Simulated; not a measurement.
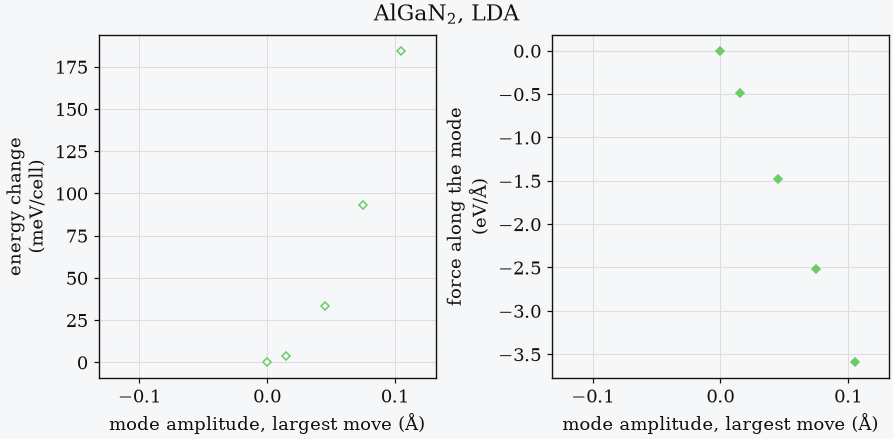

The figure shows the energy change and force along the mode against mode amplitude for AlGaN₂, space group P3m1 (No. 156).

Starting cell:
```yaml
crystal:
  lattice:
    - [3.11940, 0.00000, 0.00000]
    - [-1.55970, 2.70148, 0.00000]
    - [0.00000, 0.00000, 10.10419]
  atoms:
    - { symbol: Al, position: [0.00000, 0.00000, 0.49976] }
    - { symbol: Al, position: [0.00000, 0.00000, 0.99976] }
    - { symbol: Ga, position: [0.66667, 0.33333, 0.24860] }
    - { symbol: Ga, position: [0.66667, 0.33333, 0.74860] }
    - { symbol: N, position: [0.66667, 0.33333, 0.05642] }
    - { symbol: N, position: [0.66667, 0.33333, 0.55642] }
    - { symbol: N, position: [0.00000, 0.00000, 0.31342] }
    - { symbol: N, position: [0.00000, 0.00000, 0.81342] }
```

Displacement pattern for amplitude 1 (x, y, z for each atom, in the order of the cell):
```csv
atom,x,y,z
Al1,0.00,0.00,0.00
Al2,-0.50,0.00,0.00
Ga3,0.00,0.00,0.00
Ga4,-0.01,0.00,0.00
N5,1.00,0.00,0.00
N6,0.01,0.00,0.00
N7,-0.06,0.00,0.00
N8,0.08,0.00,0.00
```

Computed with an electronic-structure code: a normal mode of the cell frozen into a crystal at growing amplitude, by plane-wave density functional theory with PAW datasets, free energies less that of the undisturbed cell; scalar-relativistic. Level: LDA, no spin polarisation.

- wave cutoff: 420 eV
- k mesh: 12×12×4
- occupations: Gaussian
- smearing width: 0.05 eV
- k shift: (0, 0, 0) (mesh steps)
- start: relaxed

The points at mode amplitude −0.09, −0.03, 0.06 and 0.12 follow from computed ones by symmetry.

The points at mode amplitude −0.120 Å, −0.090 Å, −0.060 Å, −0.030 Å, 0.030 Å, 0.060 Å, 0.090 Å and 0.120 Å are left out of the plot. What values does the calculation give there?

```tsv
mode amplitude, largest move (Å)	energy change (meV/cell)	force along the mode (eV/Å)
-0.120	242.7	4.16
-0.090	134.8	3.04
-0.060	59.4	1.99
-0.030	14.8	0.99
0.030	14.8	-0.99
0.060	59.4	-1.99
0.090	134.8	-3.04
0.120	242.7	-4.16
```

Timing: 9 of the runs behind this (LDA single point; inputs of 8 atoms) took 18 to 86 s of wall time each (median 63 s), on 2 threads of Intel Xeon at 2.5 GHz (Skylake/Cascade Lake). Launch command: `dft run input.yaml --threads 2 --pin off --max-ram 5120MiB --backend cpu --events-out ev --progress --plain --runs-dir out`. The hosts were shared with other jobs. The program was a development build.
